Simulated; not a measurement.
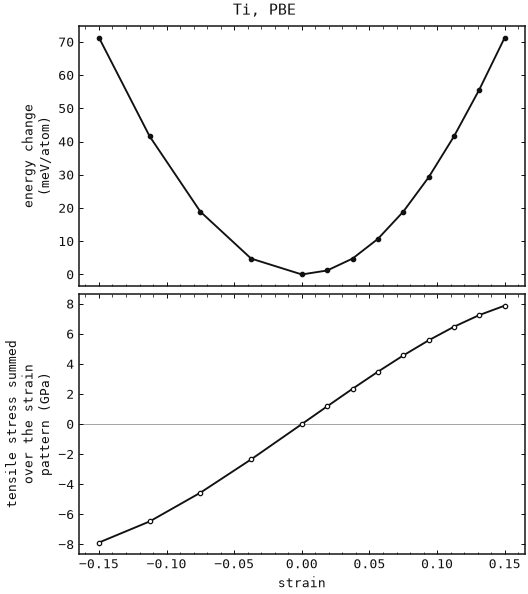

Computed with an electronic-structure code: homogeneous strain of a crystal along one Voigt pattern with engineering shear, fractional coordinates fixed, by plane-wave density functional theory with PAW datasets, free energies less that of the undisturbed cell; scalar-relativistic. Level: PBE, no spin polarisation.

wave cutoff 420 eV; k mesh 20×20×20; occupations Gaussian; smearing width 0.15 eV; k shift (0, 0, 0) (mesh steps); start as given; strain pattern (0, 0, 0, 1, 0, 0) (xx yy zz yz xz xy with engineering shear).

The given structure:
```yaml
crystal:
  lattice:
    - [0.00000, 2.03000, 2.03000]
    - [2.03000, 0.00000, 2.03000]
    - [2.03000, 2.03000, 0.00000]
  atoms:
    - { symbol: Ti, position: [0.00000, 0.00000, 0.00000] }
```

**Figure.** Energy change and tensile stress summed over the strain pattern against strain for Ti, space group Fm-3m (No. 225).

The points at strain −0.1125, −0.0375, 0.075 and 0.15 follow from computed ones by symmetry.

The energy rises on both sides of the starting structure, which is therefore the lowest of these points. The energy change is 71.30 meV/atom at strain −0.1500 and 71.30 meV/atom at 0.1500; the lowest computed point is at strain 0.0000 (0.00 meV/atom). The tensile stress summed over the strain pattern rises from −7.9 GPa at strain −0.1500 to 7.9 GPa at 0.1500, and changes sign near 0.000. The slope of stress against strain at the start, which at zero pressure is the clamped-ion constant C44, is 63.6 GPa.

Note: reference crystal is not relaxed.

Cost: 8 of the runs behind this (PBE single point) took 1.8 to 9 s of wall time each (median 8.5 s), on one thread (processor not recorded). The program was a development build.
